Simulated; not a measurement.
**A Fermi-surface study of LaI₂ (I4/mmm)**

```yaml
crystal:
  lattice:
    - [-1.96100, 1.96100, 6.98500]
    - [1.96100, -1.96100, 6.98500]
    - [1.96100, 1.96100, -6.98500]
  atoms:
    - { symbol: La, position: [0.00000, 0.00000, 0.00000] }
    - { symbol: I, position: [0.36500, 0.36500, 0.00000] }
    - { symbol: I, position: [0.63500, 0.63500, 0.00000] }
```

These are results of DFT LDA, scalar-relativistic, plane waves, PAW; levels and slopes on a dense k mesh at the converged density, not measurements. No spin polarisation. Mesh 24×24×24, interpolated with the band slopes. Cell and positions as given, without relaxation.

## 1. The sheets

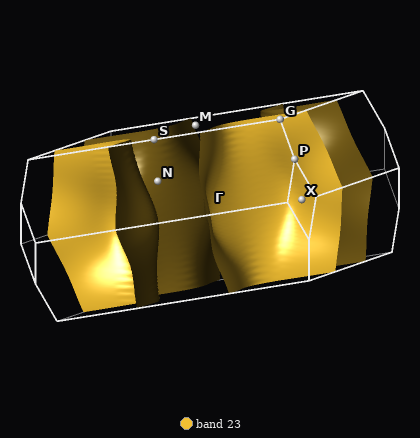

Computed Fermi surface of this crystal. One band crosses. The brighter face of a sheet looks towards empty states.

> Describe the Fermi surface sheet by sheet.

One band crosses the Fermi level; this is a quasi-two-dimensional metal.

Band 23: one open hole tube parallel to Γ–M.

> What does the calculation give for N(E_F) and the Drude plasma frequency?

The density of states at the Fermi level is 1.2 states/eV per primitive cell. The intraband plasma frequencies along the cartesian axes x, y and z of the cell as given are 2.8, 2.8 and 0.68 eV.

## 2. Cuts and bands

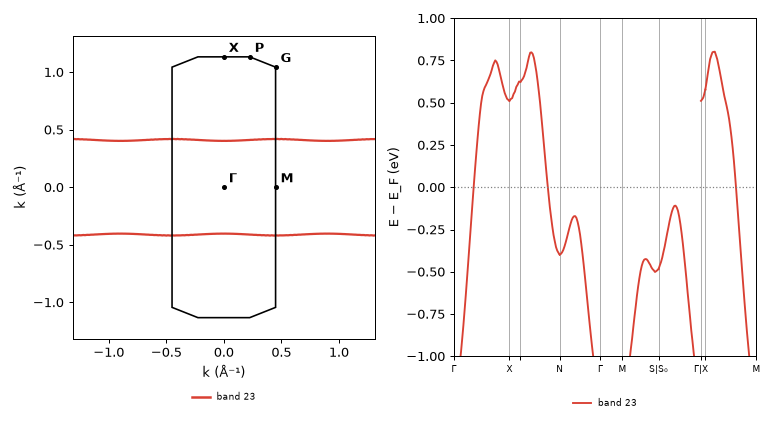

This crystal: cut through the Fermi surface in the plane through Γ, M and X, and the bands that cross the Fermi level.

> Give each band's level at the labelled points, in eV from the Fermi level.

```tsv
band	Γ	M	X	P	N
band 23	below	below	+0.51	+0.62	−0.40
```

Negative values are filled states; "above" and "below" lie outside the plotted window.

## 3. Weight on the atoms

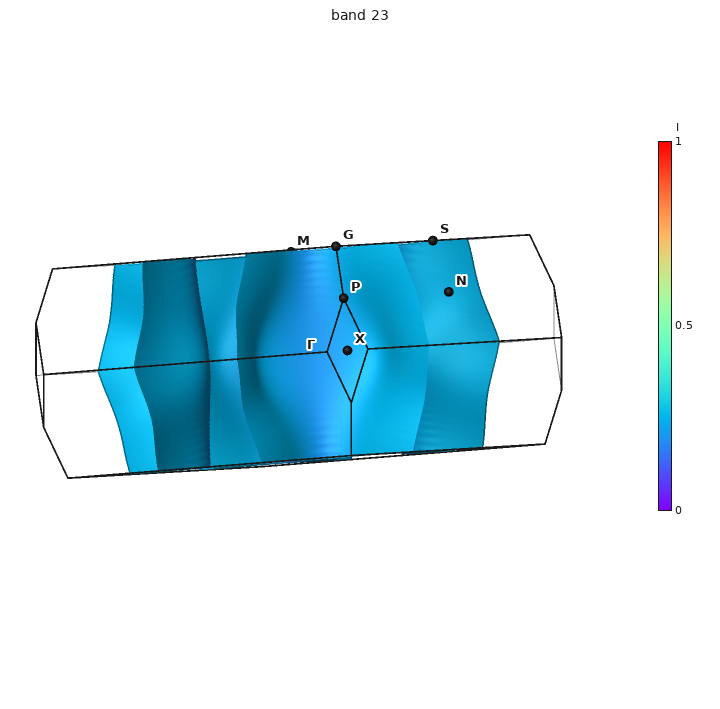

Fermi surface of this crystal, coloured by the weight of the states on I (Voronoi cells).

> On which elements do the states at the Fermi level lie?

Band 23: La (76 %) and I (24 %).

## 4. Nesting

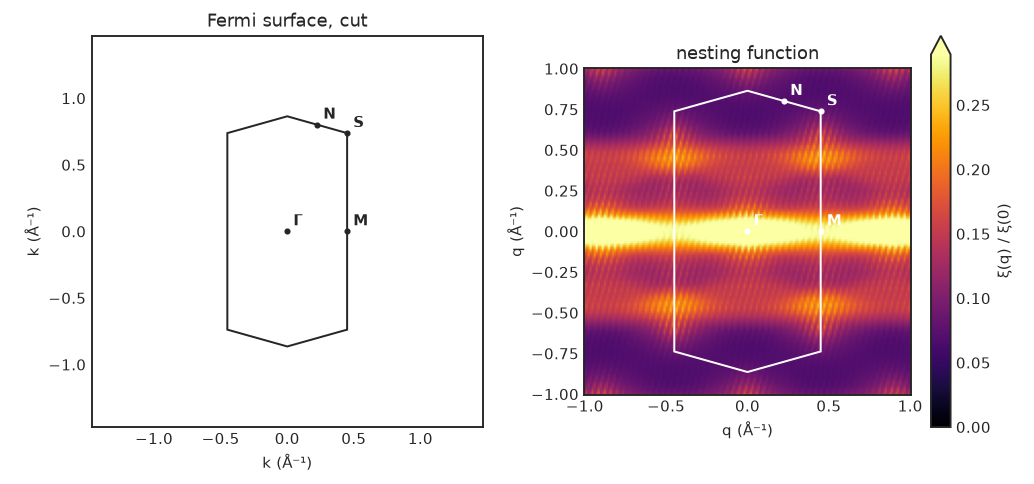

This crystal: a cut of the Fermi surface and the nesting function ξ(q) = Σ δ(ε_k) δ(ε_k+q) over all sheets (each δ a Gaussian as wide as the level changes between mesh points, at least 0.03 eV; heights depend on it), both in the plane through Γ, M and N.

> Where is the strongest nesting away from q = 0?

The highest maximum lies on the M–S line, at q = (−0.33, −0.62, 0.62) in units of the primitive reciprocal vectors. It reaches 0.26 of the value at q = 0, against a mean of 0.10. A peak of ξ alone doesn't prove an instability there.

Spin-orbit coupling is left out; with La and I it can split, shift or remove sheets. Necks and pockets thinner than about two mesh steps aren't resolved, so separate pockets may in truth be joined.

Time for the whole run: 2.8 min on 1 thread of Arm Neoverse V2 (shared host), peak memory 1.6 GiB.
